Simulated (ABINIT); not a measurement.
# CaSi2 (P-3m1) in ABINIT: notebook

One crystal, CaSi2, is run at these levels: SOGGA, rPW86PBE; tasks: band structure.

Everything below comes from runs of ABINIT 10.8.3 (patched build). Logs are shortened: lines on timing, memory, paths and dates and some standing lists are left out, and cuts for length are marked. The log counts tension as positive stress, the text compression.

## 1. The structure

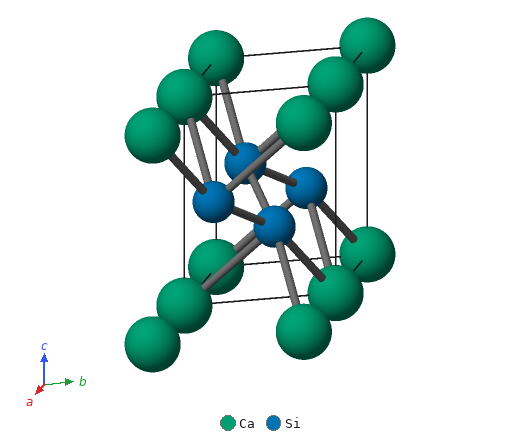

The structure, seen slightly off an axis (calcium teal, silicon blue).

Measurements of this composition are mostly on another form, of space group No. 166.

## 2. Band structure, SOGGA

The input, run.abi:

```
ndtset 2

pp_dirpath "./"
pseudos "Ca.GGA_PBE-JTH.xml, Si.GGA_PBE-JTH.xml"

acell 7.2754455798 7.2754455799 9.8265758481
rprim
     1.0000000000     0.0000000000     0.0000000000
    -0.5000000000     0.8660254038     0.0000000000
     0.0000000000     0.0000000000     1.0000000000
ntypat 2
znucl 20 14
natom 3
typat 1 2 2
xred
     0.0000000000     0.0000000000     0.0000000000
     0.6666666667     0.3333333333     0.6000000000
     0.3333333333     0.6666666667     0.4000000000

ecut 517.016339 eV
pawecutdg 38.0

ixc -150130

occopt 3
tsmear 0.05 eV

nstep 100

iomode 3
prtwf 0
prteig 0
prtebands 0
enunit 1
prtden1 1

kptopt1 1
ngkpt1 8 8 5
nshiftk1 1
shiftk1 0.0 0.0 0.0
nband1 13
tolvrs1 1.0e-9

iscf2 -2
getden2 1
nband2 19
nbdbuf2 4
tolwfr2 1.0e-11
kptopt2 -7
ndivsm2 6
prteig2 1
prtvol2 -3
kptbounds2
     0.0000000000     0.0000000000     0.0000000000
     0.5000000000     0.0000000000     0.0000000000
     0.3333333333     0.3333333333     0.0000000000
     0.0000000000     0.0000000000     0.0000000000
     0.0000000000     0.0000000000     0.5000000000
     0.5000000000     0.0000000000     0.5000000000
     0.3333333333     0.3333333333     0.5000000000
     0.0000000000     0.0000000000     0.5000000000
```

Potentials or basis: JTH PAW PBE v2.0.

Command:

```bash
$ abinit run.abi > log 2>&1
```

run.abo:

```text
.Version 10.8.3 of ABINIT
 DATASET    1 : space group P-3 m 1 (#164); Bravais hP (primitive hexag.)
================================================================================
 Values of the parameters that define the memory need for DATASET  1.
     intxc =       0    ionmov =       0      iscf =      17    lmnmax =      18
     lnmax =       6     mgfft =      40  mpssoang =       3    mqgrid =    3001
     natom =       3  nloc_mem =       2    nspden =       1   nspinor =       1
    nsppol =       1      nsym =      12    n1xccc =       1    ntypat =       2
    occopt =       3   xclevel =       2
       mpw =        1801          nfft =       36000          nkpt =          40
 PAW method is used; the additional fine FFT grid is defined by:
   mgfftf=        60    nfftf =    121500
================================================================================
================================================================================

 DATASET    2 : space group P-3 m 1 (#164); Bravais hP (primitive hexag.)
================================================================================
 Values of the parameters that define the memory need for DATASET  2.
     intxc =       0    ionmov =       0      iscf =      -2    lmnmax =      18
     lnmax =       6     mgfft =      40  mpssoang =       3    mqgrid =    3001
     natom =       3  nloc_mem =       2    nspden =       1   nspinor =       1
    nsppol =       1      nsym =      12    n1xccc =       1    ntypat =       2
    occopt =       3   xclevel =       2
       mpw =        1809          nfft =       36000          nkpt =          64
 PAW method is used; the additional fine FFT grid is defined by:
   mgfftf=        60    nfftf =    121500
================================================================================
================================================================================

--------------------------------------------------------------------------------
------------- Echo of variables that govern the present computation ------------
--------------------------------------------------------------------------------
 -outvars: echo values of preprocessed input variables --------
            acell      7.2754455798E+00  7.2754455799E+00  9.8265758481E+00 Bohr
              amu      4.00780000E+01  2.80855000E+01
             ecut      1.90000000E+01 Hartree
           enunit           1
           getden1          0
           getden2          1
             iscf1         17
             iscf2         -2
              ixc     -150130
           jdtset        1    2
           kptopt1          1
           kptopt2         -7
         kptrlatt        8    0    0      0    8    0      0    0    5
          kptrlen1     4.91328792E+01
          kptrlen2     3.00000000E+01
            natom           3
            nband1         13
            nband2         19
           nbdbuf1          0
           nbdbuf2          4
           ndtset           2
           ndivsm1          0
           ndivsm2          6
            ngfft          30      30      40
          ngfftdg          45      45      60
             nkpt1         40
             nkpt2         64
            nstep         100
             nsym          12
           ntypat           2
           occopt           3
        pawecutdg      3.80000000E+01 Hartree
         pawxcdev           0
        prtebands           0
           prteig1          0
           prteig2          1
           prtvol1          0
           prtvol2         -3
            prtwf           0
            rprim      1.0000000000E+00  0.0000000000E+00  0.0000000000E+00
                      -5.0000000000E-01  8.6602540380E-01  0.0000000000E+00
                       0.0000000000E+00  0.0000000000E+00  1.0000000000E+00
           shiftk1     0.00000000E+00  0.00000000E+00  0.00000000E+00
           shiftk2     5.00000000E-01  5.00000000E-01  5.00000000E-01
          spgroup         164
           tolvrs1     1.00000000E-09
           tolvrs2     0.00000000E+00
           tolwfr1     0.00000000E+00
           tolwfr2     1.00000000E-11
           tsmear      1.83746611E-03 Hartree
[... 257 lines left out ...]
 Non-SCF case, kpt    1 (  0.00000  0.00000  0.00000), residuals and eigenvalues=
  5.82E-12  3.37E-12  5.38E-12  7.43E-12  4.28E-12  8.14E-12  9.24E-12  8.40E-12
  6.51E-12  8.08E-12  2.26E-12  3.83E-12  5.28E-12  6.30E-12  9.57E-12  3.54E-12
  7.82E-12  1.15E-08  6.81E-12
 -1.2898E+00 -5.9772E-01 -5.9206E-01 -5.9206E-01 -1.9103E-01  5.6007E-02
  1.2887E-01  1.8916E-01  1.8916E-01  2.9238E-01  3.1448E-01  3.1448E-01
  3.3544E-01  3.4037E-01  3.4037E-01  3.4786E-01  3.4786E-01  4.7456E-01
  4.8869E-01
 Non-SCF case, kpt    2 (  0.05000  0.00000  0.00000), residuals and eigenvalues=
  4.39E-12  7.78E-12  9.72E-12  5.04E-12  3.40E-12  5.89E-12  9.34E-12  8.53E-12
  8.69E-12  9.94E-12  3.92E-12  8.49E-12  8.10E-12  9.91E-12  5.36E-12  5.89E-12
[... 487 lines left out ...]
  8.03E-12  7.87E-12  5.81E-12  4.28E-12  7.12E-12  9.27E-12  9.77E-12  9.85E-12
  7.39E-12  1.69E-10  1.20E-09
 -1.2898E+00 -5.9808E-01 -5.9218E-01 -5.9208E-01 -1.7928E-01 -6.0020E-03
  1.8961E-01  1.9726E-01  2.5549E-01  2.6857E-01  2.7189E-01  2.8055E-01
  3.0652E-01  3.1460E-01  3.1756E-01  4.3151E-01  4.3737E-01  4.8290E-01
  4.9061E-01
 Non-SCF case, kpt   64 (  0.00000  0.00000  0.50000), residuals and eigenvalues=
  3.98E-12  8.27E-12  3.88E-12  3.75E-12  2.60E-12  8.03E-12  2.37E-12  8.64E-12
  7.69E-12  8.49E-12  6.73E-12  4.44E-12  5.47E-12  7.77E-12  6.23E-12  3.42E-12
  2.71E-12  3.61E-12  2.16E-08
 -1.2898E+00 -5.9810E-01 -5.9205E-01 -5.9205E-01 -1.8022E-01 -7.0651E-03
  2.0118E-01  2.0118E-01  2.6585E-01  2.6585E-01  2.6919E-01  2.7029E-01
  2.9802E-01  3.1491E-01  3.1491E-01  4.3765E-01  4.3765E-01  4.8157E-01
  4.8749E-01

--- !ResultsGS
iteration_state: {dtset: 2, }
comment   : Summary of ground state results
lattice_vectors:
- [  7.2754456,   0.0000000,   0.0000000, ]
- [ -3.6377228,   6.3007207,   0.0000000, ]
- [  0.0000000,   0.0000000,   9.8265758, ]
lattice_lengths: [   7.27545,    7.27545,    9.82658, ]
lattice_angles: [ 90.000,  90.000, 120.000, ] # degrees, (23, 13, 12)
lattice_volume:   4.5045565E+02
convergence: {deltae:  0.000E+00, res2:  0.000E+00, residm:  1.000E-11, diffor:  0.000E+00, }
etotal    :  -4.49378934E+01
entropy   :   0.00000000E+00
fermie    :   2.28362235E-01
cartesian_stress_tensor: null
pressure_GPa: null
xred      :
- [  0.0000E+00,   0.0000E+00,   0.0000E+00, Ca]
- [  6.6667E-01,   3.3333E-01,   6.0000E-01, Si]
- [  3.3333E-01,   6.6667E-01,   4.0000E-01, Si]
cartesian_forces: null
force_length_stats: {min: null, max: null, mean: null, }
...

 Integrated electronic density in atomic spheres:
 ------------------------------------------------
 Atom  Sphere_radius  Integrated_density
    1        1.91415          7.42153059
    2        1.90945          1.47543810
    3        1.90945          1.47543810

================================================================================

 ----iterations are completed or convergence reached----

 Mean square residual over all n,k,spin=   69.757E-13; max=  99.997E-13
 reduced coordinates (array xred) for    3 atoms
       0.000000000000      0.000000000000      0.000000000000
       0.666666666667      0.333333333333      0.600000000000
       0.333333333333      0.666666666667      0.400000000000

 cartesian coordinates (angstrom) at end:
    1      0.00000000000000     0.00000000000000     0.00000000000000
    2      1.92499999868280     1.11139926746988     3.11999999789796
    3     -0.00000000001764     2.22279853493976     2.07999999859864
 length scales=  7.275445579800  7.275445579900  9.826575848100 bohr
              =  3.849999997383  3.849999997436  5.199999996497 angstroms
 Eigenvalues (   eV  ) for nkpt=  64  k points:
 kpt#   1, nband= 19, wtk=  1.00000, kpt=  0.0000  0.0000  0.0000 (reduced coord)
 -35.09645  -16.26468  -16.11086  -16.11086   -5.19826    1.52403    3.50683    5.14739
   5.14739    7.95618    8.55745    8.55745    9.12775    9.26195    9.26195    9.46568
   9.46568   12.91345   13.29783
 kpt#   2, nband= 19, wtk=  1.00000, kpt=  0.0500  0.0000  0.0000 (reduced coord)
 -35.09614  -16.26406  -16.11464  -16.11176   -5.16697    1.52797    3.54266    4.89206
   5.09323    8.13278    8.31859    8.54916    9.17889    9.36290    9.38265    9.45234
   9.50652   12.59569   13.35696
 kpt#   3, nband= 19, wtk=  1.00000, kpt=  0.1000  0.0000  0.0000 (reduced coord)
 -35.09525  -16.26208  -16.12530  -16.11415   -5.07339    1.53385    3.64819    4.31061
   4.94750    7.79217    8.52932    8.60663    9.17360    9.20661    9.43248    9.71197
   9.93688   12.25771   13.52253
 kpt#   4, nband= 19, wtk=  1.00000, kpt=  0.1500  0.0000  0.0000 (reduced coord)
 -35.09385  -16.25905  -16.14199  -16.11797   -4.91838    1.51733    3.64388    3.81723
   4.74697    7.35543    8.48583    8.61409    8.91906    9.45253    9.46647   10.19436
  10.47378   12.08891   13.76561
 kpt#   5, nband= 19, wtk=  1.00000, kpt=  0.2000  0.0000  0.0000 (reduced coord)
[... 225 lines left out ...]
   6.32951    7.52375    7.62867    8.31162    8.54805    8.72230    9.93443   11.25726
  11.65445   12.60225   12.94217
 kpt#  62, nband= 19, wtk=  1.00000, kpt=  0.0556  0.0556  0.5000 (reduced coord)
 -35.09522  -16.27235  -16.12368  -16.11367   -4.80146   -0.07825    4.50222    5.07978
   6.64769    7.40413    7.50450    7.98665    8.54772    8.58659    9.15103   11.46426
  11.85399   12.82228   13.37864
 kpt#  63, nband= 19, wtk=  1.00000, kpt=  0.0278  0.0278  0.5000 (reduced coord)
 -35.09604  -16.27454  -16.11396  -16.11135   -4.87845   -0.16332    5.15949    5.36763
   6.95220    7.30814    7.39852    7.63424    8.34072    8.56078    8.64113   11.74211
  11.90148   13.14024   13.35006
 kpt#  64, nband= 19, wtk=  1.00000, kpt=  0.0000  0.0000  0.5000 (reduced coord)
 -35.09633  -16.27525  -16.11057  -16.11057   -4.90416   -0.19225    5.47444    5.47444
   7.23419    7.23419    7.32512    7.35502    8.10957    8.56918    8.56918   11.90912
  11.90912   13.10430   13.26540

== END DATASET(S) ==============================================================
================================================================================

 -outvars: echo values of variables after computation  --------
            acell      7.2754455798E+00  7.2754455799E+00  9.8265758481E+00 Bohr
           etotal1    -4.4937893381E+01
            fcart1    -7.4020077358E-29 -1.5669687582E-28 -0.0000000000E+00
                       2.2206023207E-28 -1.1396136423E-28 -1.7573731285E-02
                      -1.4804015472E-28  2.7065824005E-28  1.7573731285E-02
            rprim      1.0000000000E+00  0.0000000000E+00  0.0000000000E+00
                      -5.0000000000E-01  8.6602540380E-01  0.0000000000E+00
                       0.0000000000E+00  0.0000000000E+00  1.0000000000E+00
           strten1     7.8262059268E-05  7.8262059119E-05  2.2544629216E-04
                       0.0000000000E+00  0.0000000000E+00  1.8705766624E-14
           xangst      0.0000000000E+00  0.0000000000E+00  0.0000000000E+00
                       1.9249999987E+00  1.1113992675E+00  3.1199999979E+00
                      -1.7639355618E-11  2.2227985349E+00  2.0799999986E+00
             xred      0.0000000000E+00  0.0000000000E+00  0.0000000000E+00
                       6.6666666667E-01  3.3333333333E-01  6.0000000000E-01
                       3.3333333333E-01  6.6666666667E-01  4.0000000000E-01
 Calculation completed.
```

Run time: 2 min. Hardware: 1 thread of Arm Neoverse V2, shared host; peak memory 0.14 GiB.

What came out:

| Quantity | Value |
| --- | --- |
| Free energy | -1222.8224 eV |
| Pressure | -3.7 GPa |
| Largest force | 0.904 eV/Å |
| Band gap on the k mesh | none (metal or under the smearing width) |
| Valence electrons inside the program's atomic spheres | Ca 7.42; Si 1.48 |

Forces in eV/Å, atoms in the order of the input:
```
Ca   0.000  0.000  0.000
Si   0.000  0.000 -0.904
Si   0.000  0.000  0.904
```

Levels at the corners of the path, in eV from the Fermi level:
```
point  band 5  band 6  band 7  band 8  band 9  band 10  band 11  band 12  band 13  band 14
    Γ  -11.41   -4.69   -2.71   -1.07   -1.07     1.74     2.34     2.34     2.91     3.05
    M   -8.96   -7.62   -3.40   -2.45   -1.22    -0.21     0.71     1.18     1.68     4.52
    K   -7.98   -7.98   -5.05   -2.32   -2.32     1.04     1.04     2.05     3.55     4.78
    Γ  -11.41   -4.69   -2.71   -1.07   -1.07     1.74     2.34     2.34     2.91     3.05
    A  -11.12   -6.41   -0.74   -0.74    1.02     1.02     1.11     1.14     1.90     2.36
    L   -9.00   -7.32   -3.56   -2.86   -2.64     0.63     1.40     2.13     3.39     3.91
    H   -7.98   -7.98   -4.64   -2.78   -2.78     0.15     2.44     2.44     3.88     3.88
    A  -11.12   -6.41   -0.74   -0.74    1.02     1.02     1.11     1.14     1.90     2.36
```

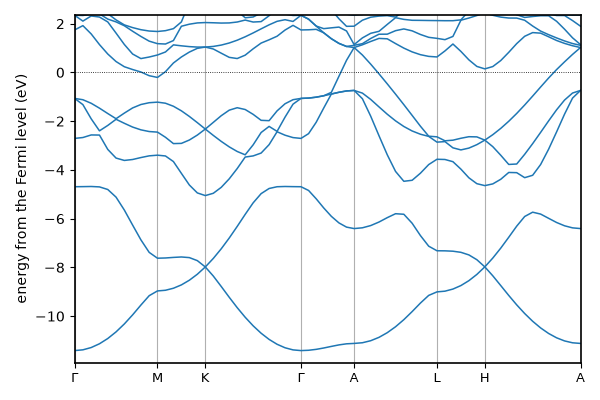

Bands along the path. Deeper bands lie below the picture.

Caveat: the PAW data sets were made with another functional, which shifts forces and pressure a little.

## 3. Band structure, rPW86PBE

Edit run.abi of step 2 so:

```diff
@@ -5,7 +5,7 @@
 
-acell 7.2754455798 7.2754455799 9.8265758481
+acell 3*1.0 Angstrom
 rprim
-     1.0000000000     0.0000000000     0.0000000000
-    -0.5000000000     0.8660254038     0.0000000000
-     0.0000000000     0.0000000000     1.0000000000
+     3.8500000000     0.0000000000     0.0000000000
+    -1.9250000000     3.3341978046     0.0000000000
+     0.0000000000     0.0000000000     5.2000000000
 ntypat 2
@@ -19,9 +19,9 @@
 
-ecut 517.016339 eV
+ecut 19.0
 pawecutdg 38.0
 
-ixc -150130
+ixc -144130
 
 occopt 3
-tsmear 0.05 eV
+tsmear 0.00183747
 
@@ -49,3 +49,3 @@
 kptopt2 -7
-ndivsm2 6
+ndivsm2 8
 prteig2 1
```

Potentials or basis: JTH PAW PBE v2.0.

Command:

```bash
$ abinit run.abi > log 2>&1
```

Wall time 3.1 min (1 thread of Arm Neoverse V2, shared host); peak memory 0.15 GiB.

It converged, with:

```yaml
Free_energy: -1228.7774 eV
Pressure: 0.4 GPa
Largest_force: 0.763 eV/Å
Band_gap_on_the_k_mesh: none (metal or under the smearing width)
Valence_electrons_inside_the_program's_atomic_spheres: Ca 7.43; Si 1.51
```

Forces on the atoms (eV/Å):
```
Ca   0.000  0.000  0.000
Si   0.000  0.000 -0.763
Si   0.000  0.000  0.763
```

Stress tensor (GPa, compression positive):
```
 1.70  0.00  0.00
 0.00  1.70  0.00
 0.00  0.00 -2.33
```

Levels at the corners of the path, in eV from the Fermi level:
```tsv
point	band 7	band 8	band 9	band 10	band 11	band 12
Γ	-2.71	-1.21	-1.21	1.72	2.32	2.32
M	-3.49	-2.54	-1.32	-0.08	0.67	1.33
K	-4.98	-2.44	-2.44	1.07	1.07	2.13
Γ	-2.71	-1.21	-1.21	1.72	2.32	2.32
A	-0.89	-0.89	0.88	0.88	0.93	1.05
L	-3.59	-2.89	-2.74	0.78	1.29	1.99
H	-4.59	-2.81	-2.81	0.21	2.24	2.24
A	-0.89	-0.89	0.88	0.88	0.93	1.05
```

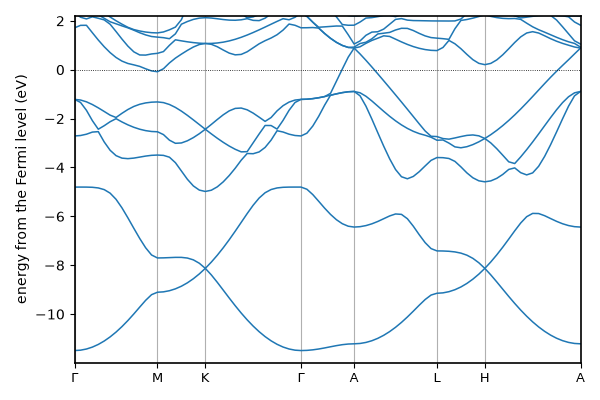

Bands along the path. Deeper bands lie below the picture.

Caveat: the PAW data sets were made with another functional, which shifts forces and pressure a little.

## 4. For comparison

An earlier run on the cell as given: functional PBE; potentials or basis JTH PAW PBE v2.0; cutoff 517 eV; k mesh 8 × 8 × 5; occupations fermi-dirac, width 0.05 eV; no spin polarisation.

* Pressure: -1.3 GPa
* Largest force: 0.858 eV/Å
* Band gap on the k mesh: none (metal or under the smearing width)
* Valence electrons inside the program's atomic spheres: Ca 7.43; Si 1.49

## 5. Overview

```tsv
task	level	gap on the mesh (eV)	pressure (GPa)	largest force (eV/Å)
band structure	SOGGA	none	-3.7	0.90
band structure	rPW86PBE	none	0.4	0.76
single point	PBE	none	-1.3	0.86
```

Alike in all rows: potentials or basis JTH PAW PBE v2.0; no spin polarisation; cell as given; k mesh 8 × 8 × 5; cutoff (eV) 517; smearing fermi-dirac 0.05 eV.

Every run on the cell as given and a fine mesh finds a metal. The pressure there spans -3.7 GPa (SOGGA) to 0.4 GPa (rPW86PBE); a positive pressure means that this level wants a larger cell, a negative one a smaller.

Caveats: the PAW data sets were made with another functional, which shifts forces and pressure a little (some runs).

Absolute energies hang on the potentials; compare differences alone.
